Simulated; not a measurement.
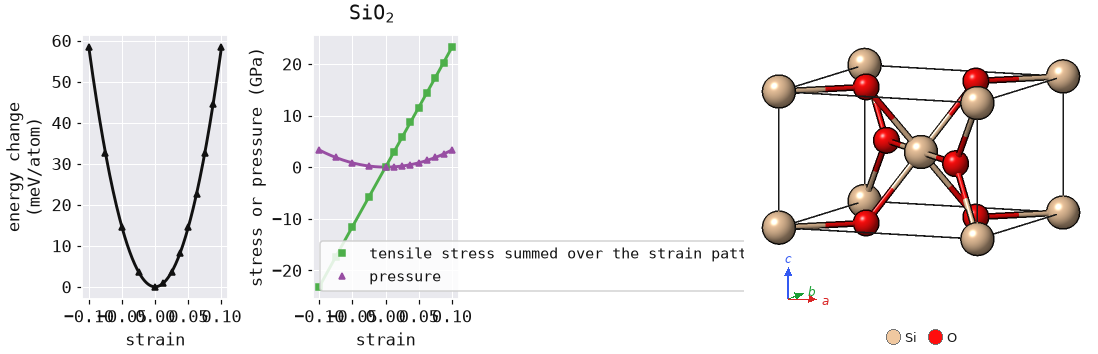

Method: homogeneous strain of a crystal along one Voigt pattern with engineering shear, fractional coordinates fixed, by plane-wave density functional theory with PAW datasets, free energies less that of the undisturbed cell, pressure positive in compression; scalar-relativistic. Level: PBE, no spin polarisation.

- wave cutoff: 420 eV
- k mesh: 6×6×8
- occupations: Gaussian
- smearing width: 0.05 eV
- k shift: (0, 0, 0) (mesh steps)
- start: relaxed
- strain pattern: (0, 0, 0, 0, 1, 0) (xx yy zz yz xz xy with engineering shear)

Starting cell:
```xyz
6
Lattice="4.2361 0.0000 0.0000 0.0000 4.2361 0.0000 0.0000 0.0000 2.6905" Properties=species:S:1:pos:R:3 pbc="T T T"
Si    2.1181    2.1181    1.3452
Si    0.0000    0.0000    0.0000
O     2.9357    2.9357    0.0000
O     0.8176    3.4185    1.3452
O     1.3004    1.3004    0.0000
O     3.4185    0.8176    1.3452
```

Figure. Energy change, tensile stress summed over the strain pattern and pressure against strain for SiO₂, space group P4_2/mnm (No. 136). The cell is drawn beside the plot.

The points at strain −0.075, −0.025, 0.05 and 0.1 follow from computed ones by symmetry.

The energy rises on both sides of the starting structure, which is therefore the lowest of these points. The energy change is 58.32 meV/atom at strain −0.1000 and 58.32 meV/atom at 0.1000; the lowest computed point is at strain 0.0000 (0.00 meV/atom). The tensile stress summed over the strain pattern rises from −23.2 GPa at strain −0.1000 to 23.2 GPa at 0.1000, and changes sign near 0.000. The pressure goes from 3.317 GPa at strain −0.1000 to 3.317 GPa at 0.1000, not monotonically, with a low of 0.002 GPa at 0.0000. The slope of stress against strain at the start, which at zero pressure is the clamped-ion constant C55, is 230 GPa.

Run times: 9 of the runs behind this (PBE single point; inputs of 6 atoms) took 10 to 20 s of wall time each (median 15 s), on one thread of AMD EPYC 7571. Launch command: `dft run input.yaml --threads 1 --pin off --max-ram 2560MiB --backend cpu --events-out ev --progress --plain --runs-dir out`. The hosts were shared, so the times are rough. The program was a development build.
